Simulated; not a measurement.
HgI2, space group P4_2/nmc:1 (No. 137), a = 4.357 Å, b = 4.357 Å, c = 12.360 Å, α = 90.00°, β = 90.00°, γ = 90.00°

| site | Wyckoff | x | y | z |
| --- | --- | --- | --- | --- |
| Hg | 2a | 0.5000 | 0.5000 | 0.5000 |
| I | 4d | 0.5000 | 0.0000 | 0.6390 |

Source: a calculation's input that goes back to an entry of the Crystallography Open Database (an earlier step may have relaxed or displaced it).

Describe the coordination of Hg.

HgI4: a slightly distorted tetrahedron (coordination number 4, S = 0.27; next best see-saw, S = 9.0). Bonds: 4 × Hg–I 2.77 Å. The next neighbour, not counted, lies at 4.36 Å.

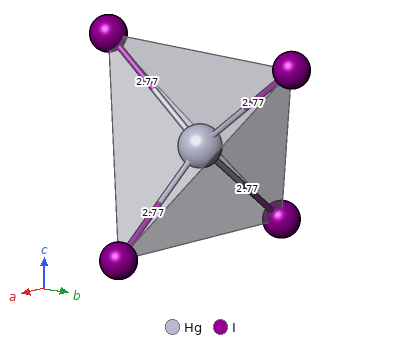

The polyhedron about Hg. Continuous shape measures are computed against ideal polyhedra (0 is ideal; above about 3 the distortion is strong).

Cost: the PBE+D3(BJ) single point behind this (18 atoms in its input) needed 6.1 s (wall time) on 4 threads (processor not recorded). The program was a development build.
